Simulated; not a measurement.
**HfO2: a changed input and its effect**

System: HfO2 (Amm2, 6 atoms in the cell).
Method of run A: DFT r2SCAN, scalar-relativistic, plane waves, PAW, no spin polarisation.

The structure derives from a Materials Project entry. Text and figures count atoms from 1; the logs count them from 0 in places.

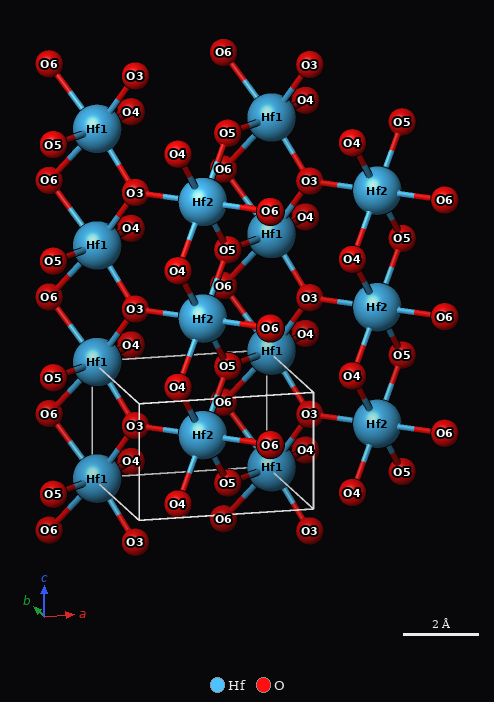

The structure as given in the input (ball-and-stick view of the cell of the calculation, repeated 2 × 1 × 3, seen slightly off an axis; bonded neighbours outside the cell are drawn too; atoms are numbered from 1 in the order of the input). Near neighbours in the crystal (not all of them lie inside the picture): Hf has 6 O at 2.00 to 2.19 Å; O has 3 Hf at 2.00 to 2.19 Å.

## The input, run A
```yaml
crystal:
  lattice:
    - [4.8382036358, 0.0, 0.0]
    - [0.0, 4.8382036358, 0.0]
    - [0.0, 0.0, 3.2203479147]
  atoms:
    - { symbol: Hf, position: [0.0219226029, -0.0219226029, 0.0] }
    - { symbol: Hf, position: [0.5, 0.5, 0.5] }
    - { symbol: O, position: [0.194919183, 0.805080817, 0.5] }
    - { symbol: O, position: [0.305080817, 0.305080817, 0.0] }
    - { symbol: O, position: [0.694919183, 0.694919183, 0.0] }
    - { symbol: O, position: [0.805080817, 0.194919183, 0.5] }
basis:
  ecutwfc: 500
kpoints:
  mp_grid: { grid: [6, 6, 8] }
hamiltonian:
  xc: r2scan
scf:
  occupations: { method: gaussian, width: 0.05 }
output:
  forces: true
  stress: true
  eigenvalues: true
```

Command:
```bash
dft run input.yaml --threads 1 --pin off --max-ram 2560MiB --backend cpu --events-out ev --progress --plain --runs-dir out
```

Hardware: 1 thread of Intel Xeon @ 2.50GHz (Skylake/Cascade Lake), 192 GiB of memory available, shared host.

## Output, shortened to warnings, some set-up lines, iterations and results (run A)
```
Basis set: ecut = 500 eV, 1931 PW (Γ), exchange–correlation on 144×144×96 points (64 copies of the dense FFT grid, shifted against one another)
Symmetry: 4 space group operations
k-points: 65 of 288 (time reversal used)
Initial density: superposition of atomic densities (neutral atoms: chi_scale 0, normalization atom), corrected by the library's trained network
[...]
SCF iter   1: F=—  HF=-33752.322346 eV  |F-HF|=—  |Δ(HF+E_count)|=         —  Δρ=1.08e-2  dr2=7.62e-2  dr2_τ=4.04e-1  ethr=1.77e-3  ⟨swp⟩=5.8  Hψ=10032  notcnv=0  defer=5
SCF iter   2: F=—  HF=-33752.382065 eV  |F-HF|=—  |Δ(HF+E_count)|=   5.97e-2  Δρ=5.35e-3  dr2=1.64e-2  dr2_τ=3.01e-3  ethr=1.00e-4  ⟨swp⟩=2.0  Hψ=6389  notcnv=0  defer=112
SCF iter   3: F=—  HF=-33752.380935 eV  |F-HF|=—  |Δ(HF+E_count)|=   1.13e-3  Δρ=3.40e-3  dr2=4.12e-3  dr2_τ=7.76e-4  ethr=2.16e-5  ⟨swp⟩=2.0  Hψ=4305  notcnv=0  defer=47
SCF iter   4: F=—  HF=-33752.380906 eV  |F-HF|=—  |Δ(HF+E_count)|=   2.96e-5  Δρ=8.38e-4  dr2=5.39e-4  dr2_τ=9.89e-5  ethr=5.43e-6  ⟨swp⟩=2.9  Hψ=5991  notcnv=0  defer=47
SCF iter   5: F=—  HF=-33752.380887 eV  |F-HF|=—  |Δ(HF+E_count)|=   1.82e-5  Δρ=2.24e-4  dr2=2.16e-5  dr2_τ=3.73e-6  ethr=7.09e-7  ⟨swp⟩=2.0  Hψ=4801  notcnv=0  defer=47
SCF iter   6: F=—  HF=-33752.380891 eV  |F-HF|=—  |Δ(HF+E_count)|=   3.35e-6  Δρ=1.06e-4  dr2=7.31e-6  dr2_τ=1.11e-6  ethr=2.85e-8  ⟨swp⟩=2.0  Hψ=4845  notcnv=0  defer=47
SCF iter   7: F=—  HF=-33752.380890 eV  |F-HF|=—  |Δ(HF+E_count)|=   3.99e-7  Δρ=2.60e-5  dr2=4.36e-7  dr2_τ=4.28e-8  ethr=9.61e-9  ⟨swp⟩=2.0  Hψ=4828  notcnv=0  defer=47
SCF iter   8: F=—  HF=-33752.380891 eV  |F-HF|=—  |Δ(HF+E_count)|=   9.68e-8  Δρ=1.35e-5  dr2=1.25e-7  dr2_τ=1.04e-8  ethr=1.32e-10  ⟨swp⟩=8.5  Hψ=12604  notcnv=0
SCF iter   9: F=-33752.380891 eV  HF=-33752.380891 eV  |F-HF|=1.14e-8  |Δ(HF+E_count)|=   1.31e-8  Δρ=5.11e-6  dr2=1.52e-8  dr2_τ=2.21e-9  ethr=1.32e-10  ⟨swp⟩=4.0  Hψ=9985  …
SCF 1 converged in 9 iterations: F = -33752.380891 eV  dr2 = 1.52e-8
SCF converged after 9 iterations
Free energy (F): -33752.380891 eV
Harris-Foulkes:  -33752.380891 eV  (|F-HF|=1.14e-8)
Internal energy: -33752.380891 eV  (E = F + TS)
E sigma→0 (E₀):  -33752.380891 eV
Fermi energy:    14.459799 eV
--- Per-component energies (eV) ---
  E_band       = -183.110963
  E_kinetic    = 1547.339280
  E_local      = -13049.368889  (includes V_loc(G=0)·N_el)
  E_nonlocal   = -2303.887843
  E_hartree    = 5939.959701
  E_xc         = -860.784522
  E_vxc        = -1009.509284  (∫ρ·V_xc dr)
  E_paw        = -14544.458959  (= ΣΔE_a)
  E_vpaw       = 2696.581085  (= ΣTr[D̂ρ^β])
  E_aug_tail   = 0.004054  (compensation charges beyond the density's cutoff)
  E_vtau       = 55.806563  (kinetic-family band-sum trace: ∫τ·v_τ [+ j·A + Jᵃ·Aᵃ] dr)
  E_ewald      = -10481.698993
  E_core_change = 0.515280  (= ΣΔE_core)
  E_smearing   = -0.000000  (= −TS)
  E_closure    = -0.000000  (closes the sum)
  Σ components = -33752.380891   (vs F -33752.380891, Δ=0.00e0)
--- Forces (eV/Å), atoms counted from 1 ---
  atom   1  Hf    -2.28093337     2.28093337     0.00000000
  atom   2  Hf     1.34697219    -1.34697219    -0.00000000
  atom   3  O      0.70924847    -0.70924847    -0.00000000
  atom   4  O     -0.11688048     0.03216205     0.00000000
  atom   5  O     -0.03216205     0.11688048     0.00000000
  atom   6  O      0.37372750    -0.37372750    -0.00000000
  max |Σ_I F_I| component: 2.78e-5 eV/Å
--- Stress (GPa, compression-positive) ---
       -0.398451      -0.571207       0.000000
       -0.571207      -0.398451       0.000000
        0.000000       0.000000       3.247202
  P = ⅓ Tr σ = 0.8168 GPa (8.168 kbar)
```

The input of run B differs as follows (lines with − go, lines with + come):
```diff
-    - { symbol: Hf, position: [0.0219226029, -0.0219226029, 0.0] }
+    - { symbol: Hf, position: [-0.0438452059, 0.0438452059, 0.0] }
+  write_density: true
+  write_potential: true
+  elf: true
+  volumetric_format: npy
```

How does run B compare with run A?

With the same functional and potentials, run B lies 122.5 meV per atom higher. The gap on the mesh goes from 4.30 to 3.95 eV. The pressure goes from 0.82 to 3.35 GPa. The largest force goes from 3.226 to 6.601 eV/Å. The number of SCF iterations is the same.

## Output, shortened to warnings, some set-up lines, iterations and results (run B)
```
Basis set: ecut = 500 eV, 1931 PW (Γ), exchange–correlation on 144×144×96 points (64 copies of the dense FFT grid, shifted against one another)
Symmetry: 4 space group operations
k-points: 65 of 288 (time reversal used)
Initial density: superposition of atomic densities (neutral atoms: chi_scale 0, normalization atom), corrected by the library's trained network
[...]
SCF iter   1: F=—  HF=-33751.583492 eV  |F-HF|=—  |Δ(HF+E_count)|=         —  Δρ=1.06e-2  dr2=7.35e-2  dr2_τ=4.12e-1  ethr=1.77e-3  ⟨swp⟩=5.9  Hψ=10237  notcnv=0  defer=6
SCF iter   2: F=—  HF=-33751.647508 eV  |F-HF|=—  |Δ(HF+E_count)|=   6.40e-2  Δρ=5.35e-3  dr2=1.63e-2  dr2_τ=2.97e-3  ethr=9.67e-5  ⟨swp⟩=2.0  Hψ=6396  notcnv=0  defer=105
SCF iter   3: F=—  HF=-33751.646158 eV  |F-HF|=—  |Δ(HF+E_count)|=   1.35e-3  Δρ=3.37e-3  dr2=4.07e-3  dr2_τ=7.65e-4  ethr=2.14e-5  ⟨swp⟩=2.0  Hψ=4320  notcnv=0  defer=105
SCF iter   4: F=—  HF=-33751.646061 eV  |F-HF|=—  |Δ(HF+E_count)|=   9.78e-5  Δρ=8.42e-4  dr2=5.57e-4  dr2_τ=9.78e-5  ethr=5.36e-6  ⟨swp⟩=2.9  Hψ=6113  notcnv=0  defer=105
SCF iter   5: F=—  HF=-33751.646046 eV  |F-HF|=—  |Δ(HF+E_count)|=   1.50e-5  Δρ=2.53e-4  dr2=3.07e-5  dr2_τ=5.95e-6  ethr=7.33e-7  ⟨swp⟩=2.0  Hψ=4765  notcnv=0  defer=105
SCF iter   6: F=—  HF=-33751.646066 eV  |F-HF|=—  |Δ(HF+E_count)|=   2.03e-5  Δρ=1.05e-4  dr2=7.73e-6  dr2_τ=1.01e-6  ethr=4.04e-8  ⟨swp⟩=2.0  Hψ=4835  notcnv=0  defer=105
SCF iter   7: F=—  HF=-33751.646068 eV  |F-HF|=—  |Δ(HF+E_count)|=   1.77e-6  Δρ=2.88e-5  dr2=5.44e-7  dr2_τ=7.00e-8  ethr=1.02e-8  ⟨swp⟩=2.0  Hψ=4640  notcnv=0  defer=105
SCF iter   8: F=—  HF=-33751.646068 eV  |F-HF|=—  |Δ(HF+E_count)|=   9.33e-8  Δρ=1.65e-5  dr2=1.74e-7  dr2_τ=2.40e-8  ethr=1.32e-10  ⟨swp⟩=13.4  Hψ=24150  notcnv=0
SCF iter   9: F=-33751.646068 eV  HF=-33751.646068 eV  |F-HF|=6.77e-9  |Δ(HF+E_count)|=   1.27e-8  Δρ=4.53e-6  dr2=1.26e-8  dr2_τ=1.61e-9  ethr=1.32e-10  ⟨swp⟩=8.4  Hψ=19166  …
SCF 1 converged in 9 iterations: F = -33751.646068 eV  dr2 = 1.26e-8
SCF converged after 9 iterations
Free energy (F): -33751.646068 eV
Harris-Foulkes:  -33751.646068 eV  (|F-HF|=6.77e-9)
Internal energy: -33751.646068 eV  (E = F + TS)
E sigma→0 (E₀):  -33751.646068 eV
Fermi energy:    14.693231 eV
--- Per-component energies (eV) ---
  E_band       = -186.139449
  E_kinetic    = 1549.061687
  E_local      = -13117.578836  (includes V_loc(G=0)·N_el)
  E_nonlocal   = -2303.484040
  E_hartree    = 5972.252821
  E_xc         = -861.056745
  E_vxc        = -1009.962522  (∫ρ·V_xc dr)
  E_paw        = -14545.022273  (= ΣΔE_a)
  E_vpaw       = 2695.440888  (= ΣTr[D̂ρ^β])
  E_aug_tail   = 0.004051  (compensation charges beyond the density's cutoff)
  E_vtau       = 55.867222  (kinetic-family band-sum trace: ∫τ·v_τ [+ j·A + Jᵃ·Aᵃ] dr)
  E_ewald      = -10446.338013
  E_core_change = 0.515280  (= ΣΔE_core)
  E_smearing   = -0.000000  (= −TS)
  E_closure    = 0.000000  (closes the sum)
  Σ components = -33751.646068   (vs F -33751.646068, Δ=0.00e0)
--- Forces (eV/Å), atoms counted from 1 ---
  atom   1  Hf     4.66774947    -4.66774947    -0.00000000
  atom   2  Hf    -2.63739991     2.63739991     0.00000000
  atom   3  O     -0.49864548     0.49864548     0.00000000
  atom   4  O     -0.00984606    -0.29316001    -0.00000000
  atom   5  O      0.29316001     0.00984606    -0.00000000
  atom   6  O     -1.81499812     1.81499812     0.00000000
  max |Σ_I F_I| component: 1.99e-5 eV/Å
--- Stress (GPa, compression-positive) ---
       -1.543481      -2.057686      -0.000000
       -2.057686      -1.543481       0.000000
       -0.000000       0.000000      13.123004
  P = ⅓ Tr σ = 3.3453 GPa (33.453 kbar)
```

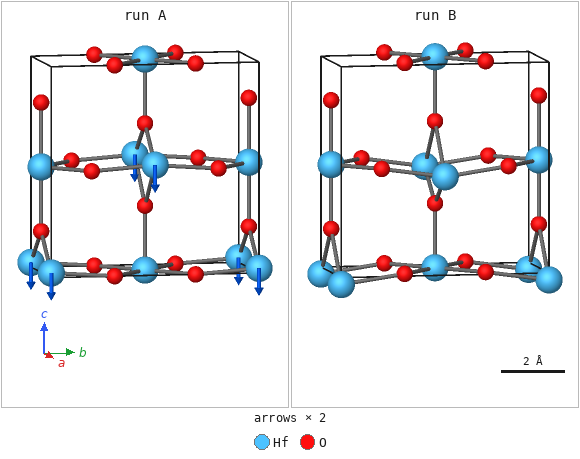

The two input geometries at one scale (ball-and-stick view of the cell 2 times as large as that of the calculation, set on its symmetry axes, seen slightly off an axis). The blue arrows on the first give the shifts of the atoms relative to the cell, magnified 2 times. A Hf atom moves most: 0.45 Å. O stays in place. The lattice vectors keep their values. Among the contacts that change: Hf–O 1.998 → 2.294 Å, Hf–O 2.190 → 1.913 Å, Hf–O 2.093 → 2.109 Å.

## The two runs side by side

| quantity | run A | run B |
| --- | --- | --- |
| outcome | converged | converged |
| free energy per atom (eV) | −5625.3968 | −5625.2743 |
| gap on the mesh (eV) | 4.30 | 3.95 |
| pressure (GPa) | 0.82 | 3.35 |
| largest force (eV/Å) | 3.226 | 6.601 |
| SCF iterations | 9 | 9 |
| irreducible k-points | 65 | 65 |
| plane waves at Γ | 1931 | 1931 |
| wall time (shared host) | 64 s | 78 s |

For both runs: Spin–orbit coupling is left out, which matters for Hf.
